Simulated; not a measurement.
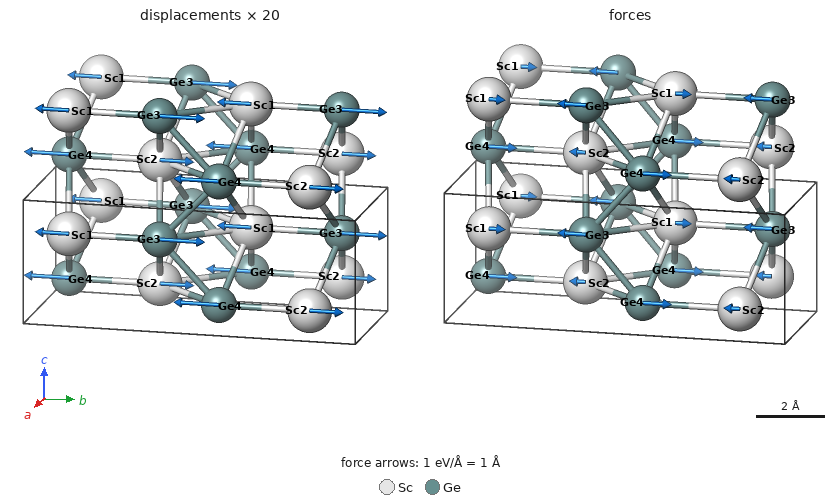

Left: a symmetric starting cell of ScGe, with blue arrows for the displacements applied to it (without the part that the change of the cell carries along). Right: the displaced structure with the computed forces. Besides, the cell is strained by +4.8 % along c, +2.7 % along b, −2.3 % along a (volume +5.2 %). Style: ball-and-stick. Shown: the conventional cell (2 times the calculation's cell), repeated 1 × 1 × 2 with one cell outlined, slightly off an axis. Lengths and directions refer to the drawn axes.

Method: DFT PBE, scalar-relativistic, plane waves, PAW. Set-up: plane-wave cutoff 420 eV; k-point mesh 12 × 12 × 12; occupations gaussian; smearing width 0.1 eV; no spin polarisation.

**How do the forces relate to the distortion?**

Atoms are displaced by up to 0.07 Å (root mean square over those that move 0.06 Å) relative to the cell: Ge4 0.07 Å along −b, Sc2 0.05 Å along +b. No relaxation follows. The starting cell wasn't computed here and needn't be at equilibrium, so pressure and forces aren't due to the change alone. The pressure is −2.5 GPa (not all of it need come from the change, since the unchanged cell can be under pressure at this level too). The principal stresses (compression positive) are 0.6 GPa along a, −3.2 GPa along b, −4.9 GPa along c. The largest forces, 0.9 eV/Å, act on Ge3 and Ge4; on Ge3 it points along −b. The forces point straight back along the displacements (cosine −0.99). Among the bonded contacts that change: Ge–Sc 2.763 → 2.960 Å, Ge–Sc 3.042 → 2.967 Å, Ge–Sc 2.795 → 2.830 Å, Ge–Ge 2.614 → 2.620 Å. The space group stays Cmcm (No. 63).

The PBE single point behind this (4 atoms in its input) took 53 s of wall time on one thread (processor not recorded). The command was `dft run input.yaml --threads 1 --pin off --max-ram 1331MiB --backend cpu --events-out ev --progress --plain --runs-dir out`. The program was a development build.
